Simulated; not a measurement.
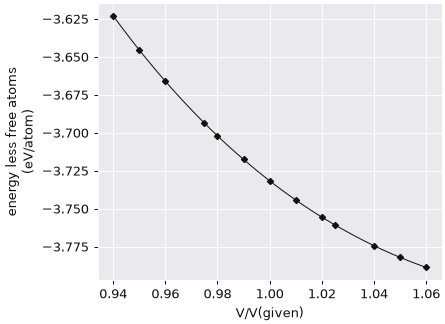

The figure shows the energy less free atoms against V/V(given).

How it was computed, with an electronic-structure code: periodic Kohn-Sham DFT of a crystal at fixed atoms, scaled to the stated factor times the given cell; pressure positive in compression, energy less spherical unpolarised free atoms. Level: PBE.

For which of these solids was it computed?
A. CdSe, F-43m (No. 216), 28.9 Å³/atom
B. Sb, Fm-3m (No. 225), 24.5 Å³/atom
C. Ta, Fm-3m (No. 225), 18.8 Å³/atom

Answer. B, Sb: energy less free atoms from −3.7886 eV/atom to −3.6229 eV/atom. The others give: Ta, energy less free atoms from −9.5063 eV/atom to −9.4582 eV/atom, V0 18.84 Å³/atom, B0 188 GPa; CdSe, energy less free atoms from −2.7510 eV/atom to −2.7155 eV/atom, V0 29.74 Å³/atom, B0 44.8 GPa.

For Sb, limits of the calculation: no spin-orbit coupling on heavy atoms; the volumes run don't bracket the minimum of the energy, so any equilibrium value is extrapolated.

For Ta, limits of the calculation: no spin-orbit coupling on heavy atoms.

Cost: 33 timed runs behind this needed 2.6 to 41 s of wall time each (median 8.5 s), on one thread of Arm Neoverse V1 or Intel Xeon 6975P-C (Granite Rapids). The hosts were shared, so the times are rough. The program was a development build.
